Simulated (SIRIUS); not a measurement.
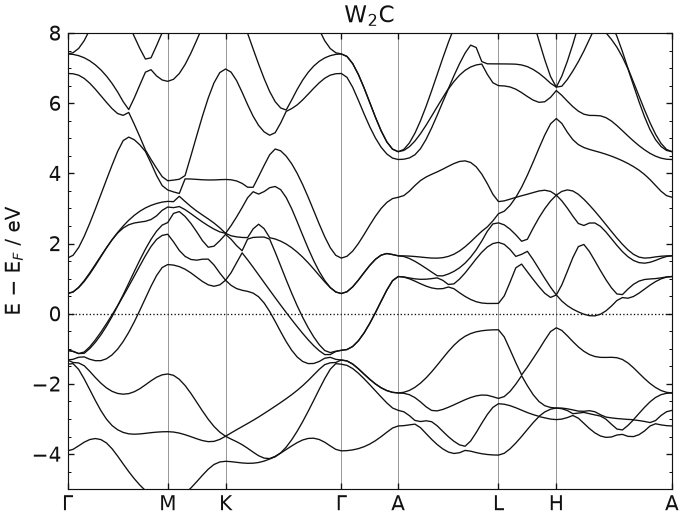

Band structure. Energies are counted from the Fermi level. The path runs straight from each named point to the next.

System: CdI2-type W₂C, space group P-3m1 (No. 164), 3 atoms in the cell.

Space group P-3m1 (No. 164). a = 3.070 Å, b = 3.070 Å, c = 4.678 Å, α = 90.00°, β = 90.00°, γ = 120.00°
```json
{"atom": "W", "site": "2d", "symmetry": "3m.", "x": "0.6667", "y": "0.3333", "z": "0.2537"}
{"atom": "C", "site": "1a", "symmetry": "-3m.", "x": "0.0000", "y": "0.0000", "z": "0.0000"}
```

Level of theory: PW91, all-electron FP-LAPW, no spin polarisation, no spin-orbit coupling, 10×10×6 k mesh, cold smearing of 0.05 eV; code SIRIUS 7.12.0.

Does this material conduct, going by its bands?

A metal: 3 bands cross the Fermi level along this path.

Which levels at Γ lie nearest to the Fermi level?

At Γ the nearest levels lie 1.04 eV below and 0.57 eV above the Fermi level.

Spin-orbit coupling is left out, which matters for W. The cell comes from a database of computed structures, and whether it is the stable form of this composition wasn't checked.

The PW91 band structure behind this (3 atoms in its input) needed 8.4 min (wall time) on one thread of Arm Neoverse V2. The host was shared with other jobs, which can slow a run.
